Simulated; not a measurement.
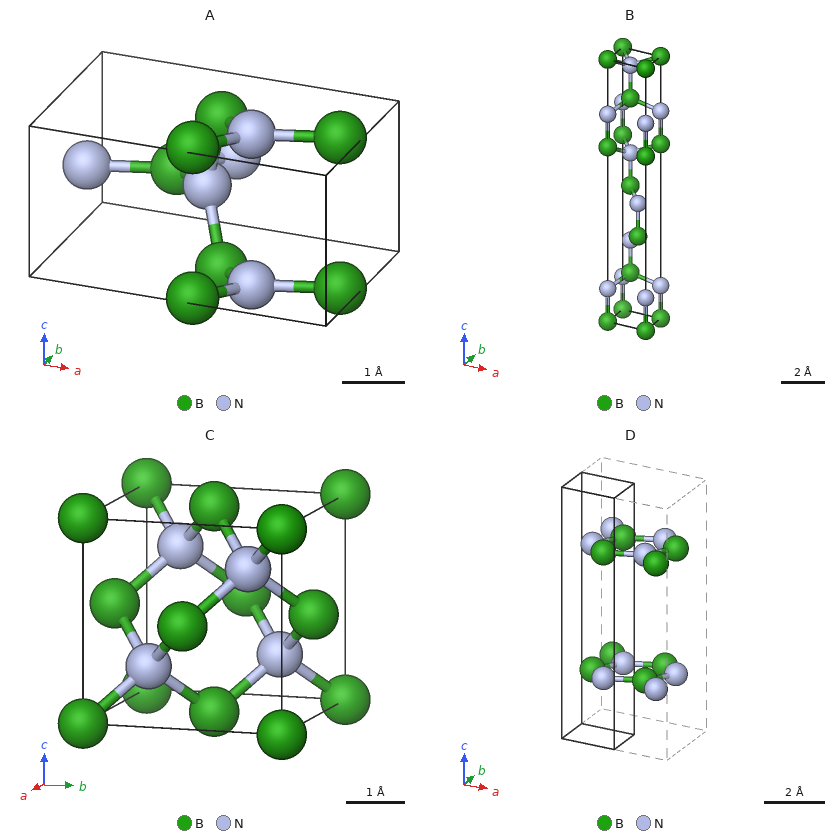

Four structures of BN, each relaxed to rest (conventional cells in solid outline, small ones repeated, each panel with its own scale). Method: DFT PBE, scalar-relativistic, plane waves, PAW, without spin polarisation.

What are the structures shown?

A: 8 atoms a cell on a primitive hexagonal lattice, P-6m2; B: 12 atoms a cell on a primitive hexagonal lattice, P3m1; C: zinc blende (sphalerite type), F-43m; D: 4 atoms a cell on a primitive hexagonal lattice, P6_3/mmc.

Rank them by energy, lowest first.

D, then C (+77 meV/atom), B (+88 meV/atom) and A (+442 meV/atom), energies at zero smearing.

Collect the results in a table.

| panel | structure | E − E(lowest) (meV/atom) | volume (Å³/atom) | gap (eV) |
| --- | --- | --- | --- | --- |
| D | P6_3/mmc | 0 | 11.8 | 4.34 |
| C | F-43m | 77 | 6.0 | 6.29 |
| B | P3m1 | 88 | 6.0 | 5.58 |
| A | P-6m2 | 442 | 11.1 | metal |

Some of these may be structure types tried for this composition rather than known phases, and the most stable form need not be among them. Gaps are taken on the k-mesh, the band path or extra points of each run.

Wall times: PBE single point (32 atoms), 7.8 s on 4 threads; PBE fixed-volume relaxation (4 atoms), 24 s on one thread; PBE cell relaxation (2 runs, 8 to 12 atoms), 95 s to 2.3 min each on one thread. They ran on various AMD EPYC, Arm Neoverse and Intel Xeon processors. This isn't a like-for-like benchmark. The hosts were shared, so the times are rough. The program was a development build.
